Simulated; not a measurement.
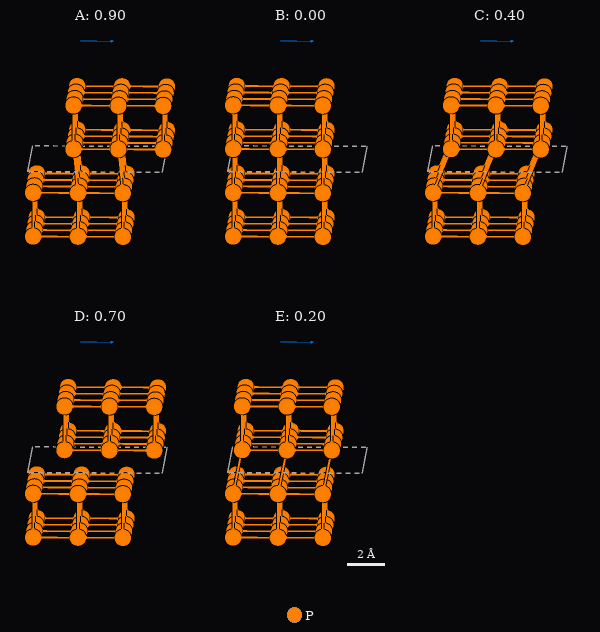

Energy scan for crystalline P (P2/m), in which the crystal above a cut along the (0 0 1) plane of the conventional cell (between a plane of P below and one of P above, 2.42 Å apart) is slid rigidly by fractions of an in-plane lattice vector 2.45 Å long (a generalised stacking fault). One cut stands in each cell, which starts 9.6 Å high; nothing is relaxed, and the dashed outline marks the cut, the arrow on top the direction of slip. The picture is a ball-and-stick view of the layers on both sides of the cut, seen from the side, nearly along the cut plane.

Level of theory: DFT r2SCAN, scalar-relativistic, plane waves, PAW. Settings: plane-wave cutoff 500 eV; k-point mesh 24 × 24 × 6; occupations gaussian; smearing width 0.15 eV; no spin polarisation. Energies (free energies at the smearing named) are counted from the relaxed crystal.

**Rank the frames from lowest to highest energy.**

Lowest first: B (the slip 0.00, 0 mJ/m²), A (the slip 0.90, 87 mJ/m²), E (the slip 0.20, 354 mJ/m²), D (the slip 0.70, 722 mJ/m²), C (the slip 0.40, 1085 mJ/m²). Over the whole scan: the curve starts and ends at zero, since a full lattice vector restores the crystal. Its highest computed point is 1241 mJ/m² at slip 0.50, which the unstable stacking-fault energy of this rigid path equals or slightly exceeds. No local minimum shows among the points, so there is no metastable fault on this line. The path is symmetric about half-way. Relaxation across the fault would lower the values.

Timing: 10 of the runs behind this (r2SCAN single point; inputs of 4 atoms) took 15 to 23 s of wall time each (median 17 s), on 2 threads of AMD EPYC 9R45 (Zen 5). Launch command: `dft run input.yaml --threads 2 --pin off --max-ram 5120MiB --backend cpu --events-out ev --progress --plain --runs-dir out`. The hosts were shared, so the times are rough. The program was a development build.
